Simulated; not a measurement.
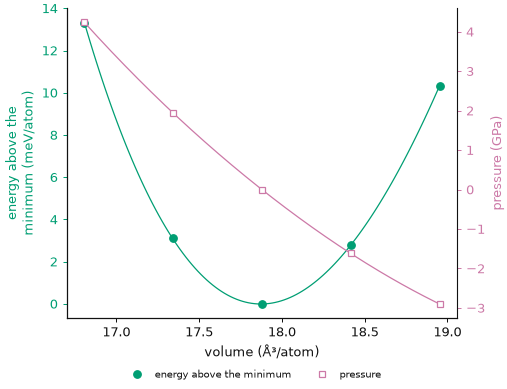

Plotted: energy above the minimum and pressure against volume for Ga, space group I4/mmm (No. 139).

Cell as given: a = 3.016 Å, b = 3.016 Å, c = 3.016 Å, α = 124.58°, β = 124.58°, γ = 82.24°; 1 atom.

Calculation: third-order Birch-Murnaghan fit to density functional energies at scaled volumes of the given relaxed cell, shape and atoms relaxed at each volume (as far as symmetry leaves them free); energies count from the fitted minimum; plane waves with PAW datasets, Γ-centred k mesh. Level: r2SCAN, no spin polarisation.

| setting | value |
| --- | --- |
| wave cutoff | 500 eV |
| k mesh | 20×20×20 |
| occupations | Gaussian |
| smearing width | 0.1 eV |

The numbers behind the figure:

```tsv
volume (Å³/atom)	energy above the minimum (meV/atom)	pressure (GPa)
16.806	13.3	4.24
17.343	3.1	1.94
17.879	0.0	0.00
18.416	2.8	-1.62
18.952	10.3	-2.90
```

Timing: 5 of the runs behind this took 1.7 to 3.6 min of wall time each (median 2 min), on one thread of Intel Xeon at 2.5 GHz (Skylake/Cascade Lake). The hosts were shared, so the times are rough. The program was a development build.
